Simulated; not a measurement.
## Single-point calculation of TaAs₂ (part 2 of 2)

Continued. System: TaAs₂ (slab, 18 atoms in the cell). Method: DFT PBEsol, scalar-relativistic, plane waves, PAW, no spin polarisation; cutoff 420 eV, 10×4×1 k-mesh, Gaussian smearing of 0.1 eV. The structure derives from a Materials Project entry. It belongs to a series of runs on one base structure; here: (1 0 -1) slab cut from the bulk.

Geometry of the input (Å; fractional positions):
```
3.3688  0.0000  0.0000
0.0000  8.6933  0.0000
0.0000  0.0000  25.1642
As 0.0000  0.3103  0.2980
As 0.0000  0.7356  0.3240
Ta 0.5000  0.5089  0.3454
Ta 0.5000  0.1704  0.3674
As 0.0000  0.9437  0.3888
As 0.0000  0.3690  0.4147
As 0.5000  0.6499  0.4417
As 0.5000  0.0752  0.4676
Ta 0.0000  0.8486  0.4890
Ta 0.0000  0.5100  0.5110
As 0.5000  0.2834  0.5324
As 0.5000  0.7087  0.5583
As 0.0000  0.9896  0.5853
As 0.0000  0.4149  0.6112
Ta 0.5000  0.1882  0.6326
Ta 0.5000  0.8497  0.6546
As 0.0000  0.6230  0.6760
As 0.0000  0.0483  0.7020
```

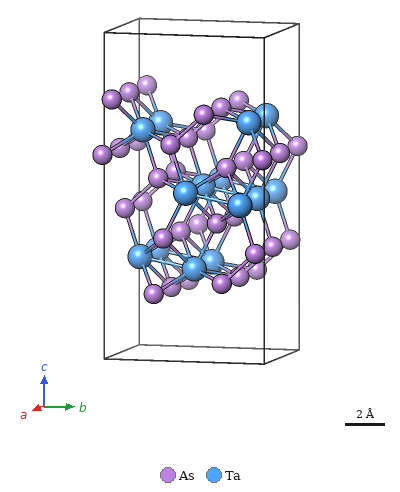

The input geometry (ball-and-stick view of the 2 × 1 repeat of the cell, with the vacuum cut short, seen slightly off an axis). An atom can appear more than once, as a periodic image.

**Output, continued**
```
  k-point 0: bands = ["-64.4680", "-64.4680", "-64.2890", "-64.2890", "-64.1644", "-64.1499", "-31.9918", "-31.9487", "-31.9283", "-31.9269", "-31.9218", "-31.9140", "-31.8974", "-31.8833", "-31.8833", "-31.8726", "-31.8624", "-31.8537", "-31.8419", "-31.8378", "-31.8291", "-31.8192", "-31.8099", "-31.8099", "-31.7961", "-31.7958", "-31.7063", "-31.7051", "-31.6999", "-31.6998", "-31.6856", "-31.6849", "-31.6738", "-31.6731", "-31.6724", "-31.6654", "-31.6619", "-31.6604", "-31.6593", "-31.6592", "-31.6563", "-31.6456", "-31.6424", "-31.6396", "-31.6340", "-31.6235", "-31.3530", "-31.3530", "-31.3485", "-31.3485", "-31.3035", "-31.3035", "-31.2754", "-31.2754", "-31.2512", "-31.2512", "-31.2115", "-31.2115", "-31.2028", "-31.2028", "-31.1963", "-31.1963", "-31.1933", "-31.1933", "-31.1738", "-31.1737", "-31.0933", "-31.0932", "-30.9876", "-30.9867", "-30.8970", "-30.8955", "-30.8293", "-30.8292", "-30.8246", "-30.7337", "-30.6900", "-30.6632", "-30.6628", "-30.6367", "-30.6292", "-30.6284", "-30.6065", "-30.5365", "-10.2698", "-9.4576", "-8.5876", "-8.5140", "-8.2430", "-8.0109", "-7.4690", "-7.1236", "-6.6322", "-6.4582", "-6.1319", "-5.3432", "-2.1284", "-2.0121", "-1.8413", "-1.3271", "-0.8943", "-0.8714", "-0.4854", "-0.2914", "0.0661", "0.7949", "0.9006", "1.3444", "1.4220", "1.5214", "1.5405", "1.6599", "1.7927", "1.8496", "2.0007", "2.0386", "2.1869", "2.2923", "2.3368", "2.3411", "2.4577", "2.6546", "2.8940", "3.1622", "3.1899", "3.3359", "3.3540", "3.4817", "4.1752", "4.2520", "4.2856", "4.3015", "4.8245", "4.8883", "4.9553", "4.9744", "4.9801", "5.1715", "5.4830", "5.5682", "5.7842", "5.9938", "6.5069", "6.9085", "7.1686", "7.3485", "7.5436", "7.7957", "7.8187", "7.9280", "7.9695", "8.0082", "8.1738", "8.2722", "8.3082"]
  k-point 1: bands = ["-64.4680", "-64.4680", "-64.2890", "-64.2890", "-64.1644", "-64.1499", "-31.9917", "-31.9486", "-31.9283", "-31.9268", "-31.9218", "-31.9145", "-31.8974", "-31.8833", "-31.8828", "-31.8726", "-31.8625", "-31.8537", "-31.8420", "-31.8378", "-31.8290", "-31.8193", "-31.8100", "-31.8099", "-31.7961", "-31.7958", "-31.7060", "-31.7050", "-31.6999", "-31.6998", "-31.6855", "-31.6848", "-31.6738", "-31.6731", "-31.6727", "-31.6654", "-31.6619", "-31.6604", "-31.6594", "-31.6590", "-31.6565", "-31.6456", "-31.6424", "-31.6396", "-31.6341", "-31.6235", "-31.3535", "-31.3535", "-31.3485", "-31.3485", "-31.3031", "-31.3031", "-31.2754", "-31.2753", "-31.2511", "-31.2511", "-31.2115", "-31.2115", "-31.2028", "-31.2028", "-31.1963", "-31.1963", "-31.1933", "-31.1932", "-31.1738", "-31.1738", "-31.0932", "-31.0932", "-30.9874", "-30.9868", "-30.8967", "-30.8953", "-30.8293", "-30.8292", "-30.8245", "-30.7345", "-30.6900", "-30.6631", "-30.6626", "-30.6367", "-30.6293", "-30.6283", "-30.6065", "-30.5366", "-10.1582", "-9.4269", "-9.0845", "-8.5409", "-8.1257", "-7.8604", "-7.3020", "-7.0817", "-6.6533", "-6.5071", "-6.0432", "-5.2897", "-2.6275", "-2.0911", "-1.8463", "-1.3836", "-1.2229", "-0.8324", "-0.0663", "0.1057", "0.4511", "0.6134", "0.7565", "1.3095", "1.4913", "1.5859", "1.6850", "1.7643", "1.7960", "1.8338", "1.9480", "2.0829", "2.1350", "2.1920", "2.2346", "2.5007", "2.5767", "2.6803", "2.8488", "2.9904", "3.0715", "3.1127", "3.3713", "3.5598", "3.9161", "4.2582", "4.3043", "4.3848", "4.7469", "4.8622", "4.9328", "5.0311", "5.0884", "5.5700", "5.6003", "5.7101", "5.7935", "6.0386", "6.4583", "6.8993", "6.9577", "7.0634", "7.3071", "7.4936", "7.6371", "7.8528", "7.8738", "7.9900", "8.0547", "8.2369", "8.6149"]
  k-point 2: bands = ["-64.4680", "-64.4680", "-64.2890", "-64.2890", "-64.1644", "-64.1499", "-31.9915", "-31.9486", "-31.9284", "-31.9268", "-31.9218", "-31.9150", "-31.8974", "-31.8833", "-31.8824", "-31.8727", "-31.8626", "-31.8537", "-31.8420", "-31.8378", "-31.8289", "-31.8194", "-31.8100", "-31.8099", "-31.7960", "-31.7959", "-31.7057", "-31.7049", "-31.6999", "-31.6998", "-31.6855", "-31.6848", "-31.6738", "-31.6731", "-31.6730", "-31.6654", "-31.6620", "-31.6604", "-31.6595", "-31.6587", "-31.6567", "-31.6455", "-31.6424", "-31.6396", "-31.6342", "-31.6235", "-31.3539", "-31.3539", "-31.3485", "-31.3485", "-31.3027", "-31.3027", "-31.2753", "-31.2753", "-31.2511", "-31.2511", "-31.2115", "-31.2115", "-31.2028", "-31.2028", "-31.1964", "-31.1963", "-31.1932", "-31.1932", "-31.1739", "-31.1739", "-31.0932", "-31.0932", "-30.9871", "-30.9871", "-30.8962", "-30.8953", "-30.8293", "-30.8292", "-30.8245", "-30.7353", "-30.6900", "-30.6629", "-30.6627", "-30.6368", "-30.6293", "-30.6282", "-30.6066", "-30.5367", "-9.9336", "-9.6678", "-9.0252", "-8.8950", "-7.9390", "-7.8571", "-7.1834", "-7.0033", "-6.6877", "-6.4607", "-5.9964", "-5.2506", "-2.8462", "-2.5718", "-1.6609", "-1.4743", "-1.0677", "-0.7837", "-0.1150", "0.0465", "0.4275", "0.5360", "1.5353", "1.5619", "1.6109", "1.6423", "1.7318", "1.8017", "1.8315", "1.8567", "1.8949", "1.9600", "2.0159", "2.3011", "2.3307", "2.3488", "2.4145", "2.6890", "2.7374", "2.8665", "3.0001", "3.0566", "3.1939", "3.6397", "3.6963", "4.2091", "4.2099", "4.3811", "4.7094", "4.9877", "5.0315", "5.0748", "5.3112", "5.6005", "5.8301", "5.9303", "5.9322", "6.0395", "6.1807", "6.7727", "6.8001", "7.0374", "7.3960", "7.4502", "7.5052", "7.5158", "7.6013", "8.0017", "8.0736", "8.0811", "8.5193"]
  k-point 17: bands = ["-64.4622", "-64.4622", "-64.2833", "-64.2833", "-64.1585", "-64.1441", "-31.9871", "-31.9508", "-31.9268", "-31.9261", "-31.9157", "-31.9140", "-31.9023", "-31.8959", "-31.8672", "-31.8672", "-31.8666", "-31.8649", "-31.8478", "-31.8420", "-31.8280", "-31.8253", "-31.8197", "-31.8157", "-31.7950", "-31.7938", "-31.7183", "-31.7180", "-31.7015", "-31.7007", "-31.6964", "-31.6882", "-31.6813", "-31.6774", "-31.6727", "-31.6695", "-31.6663", "-31.6589", "-31.6578", "-31.6537", "-31.6535", "-31.6501", "-31.6438", "-31.6425", "-31.6295", "-31.6223", "-31.3619", "-31.3619", "-31.3432", "-31.3432", "-31.3069", "-31.3069", "-31.2908", "-31.2907", "-31.2476", "-31.2476", "-31.2434", "-31.2434", "-31.2188", "-31.2188", "-31.2042", "-31.2041", "-31.1834", "-31.1834", "-31.1587", "-31.1587", "-31.0626", "-31.0626", "-31.0139", "-31.0139", "-30.9117", "-30.9111", "-30.8539", "-30.8534", "-30.8400", "-30.8038", "-30.8034", "-30.7741", "-30.7622", "-30.7061", "-30.6589", "-30.6199", "-30.6198", "-30.5042", "-8.1070", "-7.7545", "-7.7328", "-7.4599", "-7.2760", "-7.2674", "-6.4722", "-6.1821", "-5.9984", "-5.9625", "-5.4132", "-5.4054", "-2.5760", "-2.4247", "-2.1373", "-1.7619", "-1.4470", "-1.2803", "-1.1658", "-0.8302", "-0.6599", "-0.5891", "-0.0626", "0.1290", "0.2284", "0.3242", "0.3338", "0.3876", "0.7090", "0.8929", "1.0380", "1.0926", "1.1083", "1.1623", "1.3397", "1.4398", "1.5495", "1.7557", "2.1353", "2.1512", "2.3746", "2.7248", "2.7654", "3.5198", "3.6280", "4.2610", "4.4239", "4.5765", "4.6254", "5.2484", "5.6408", "5.6868", "5.7862", "5.8508", "5.9431", "6.4136", "6.4877", "6.7772", "6.7950", "6.8852", "7.0427", "7.2158", "7.2920", "7.3486", "7.4570", "7.5110", "7.5563", "7.5728", "8.2006", "8.2301", "8.4177"]
```

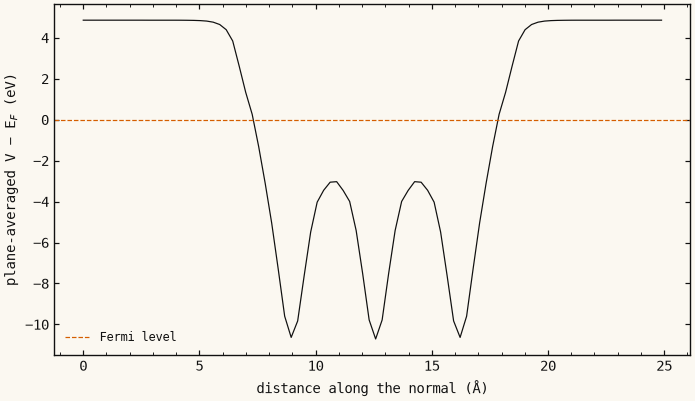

Plane average of the electrostatic potential energy of an electron across the cell, from the Fermi level. The vacuum level lies 4.86 eV above the Fermi level.

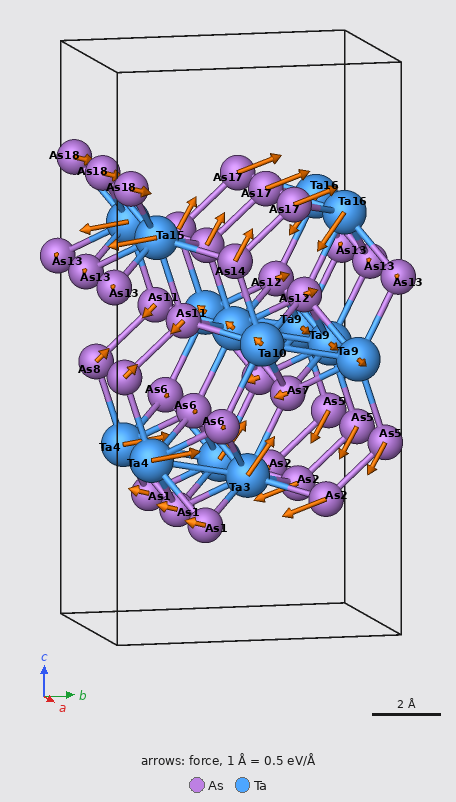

Forces on the atoms as orange arrows (ball-and-stick view of the 2 × 1 repeat of the cell, with the vacuum cut short, seen slightly off an axis; atoms are numbered from 1 in the order of the input). The largest act on Ta4, Ta15 (0.76 eV/Å); As2, As17 (0.72 eV/Å); Ta3, Ta16 (0.71 eV/Å); As5, As14 (0.56 eV/Å), among others. The geometry is not a stationary point of this energy.

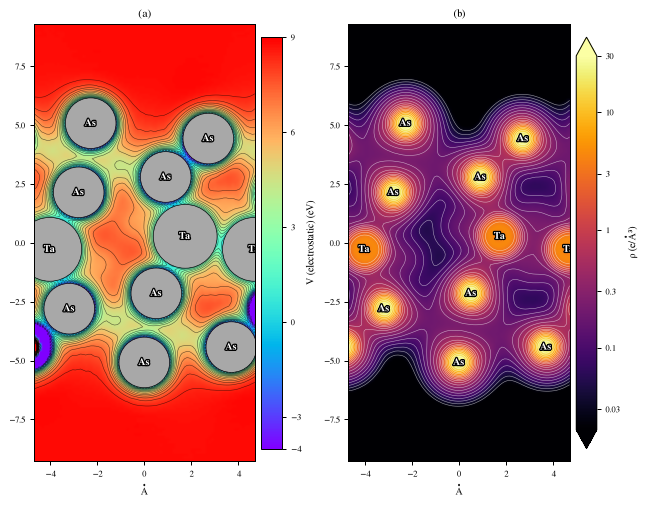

(a) electrostatic potential energy of an electron; (b) valence pseudo-density on the (100) plane of the calculation cell, a cut from vacuum to vacuum. Grey discs, where drawn, cover atomic cores. Atoms in the plane: As and Ta. As–As (2.44 Å): ρ is about 0.55 e/Å³ halfway. Ta–As (2.65 Å): the density is about 0.43 e/Å³ at the midpoint. Ta–Ta (2.99 Å): the density is about 0.28 e/Å³ at the midpoint. Ta–As (2.71 Å): ρ is about 0.4 e/Å³ halfway. The density dies away to nearly zero in the vacuum. The fields are those of the smooth PAW valence density.

A run of the PBEsol single point behind this (18 atoms in its input) needed 53 s (wall time) on 8 threads of Arm Neoverse V1, with a peak memory of 4.6 GiB. Launch command: `dft run input.yaml --threads 8 --pin off --max-ram 15360MiB --backend cpu --events-out ev --progress --plain --runs-dir out`. The host was shared, so the time is rough. The program was a development build.
